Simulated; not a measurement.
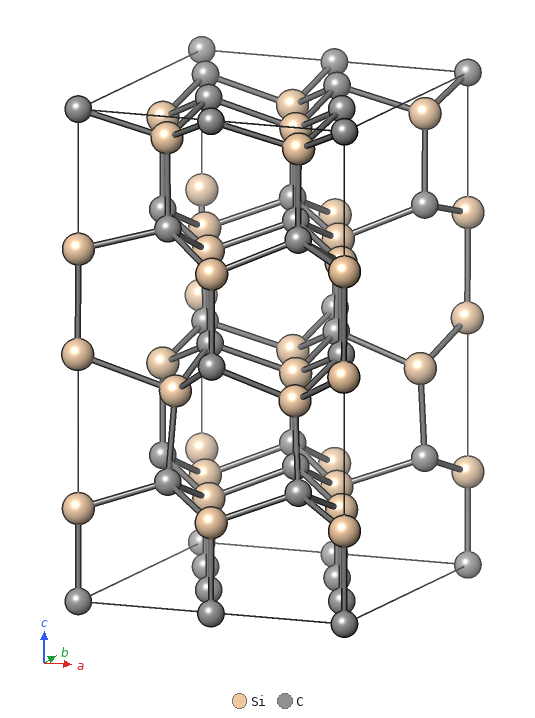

Ball-and-stick drawing of the structure, looking slightly off an axis. The wireframe shows the cell (the run's own, in a reduced setting).

The composition is Si25C23.

**Give the coordination environment of C.**

Each C has four Si in a distorted tetrahedral arrangement.

**How do the bonded atoms link up through the crystal?**

The bonds build a three-dimensional framework.

The model was built from a structure as deposited in the Crystallography Open Database, repeated into a supercell with a point defect put in. The atoms were relaxed in a fixed cell with DFT, PBE, plane-wave PAW, scalar-relativistic.

At this level of theory the cell isn't at rest (compressed, at 11 GPa), so its distances can differ from those at equilibrium, the more so the softer the solid.

Run time: the run behind this (48 atoms in its input) took 13 min of wall time on one thread of Arm Neoverse V1, with a peak memory of 1.3 GiB. The host was shared with other jobs. The program was a development build.
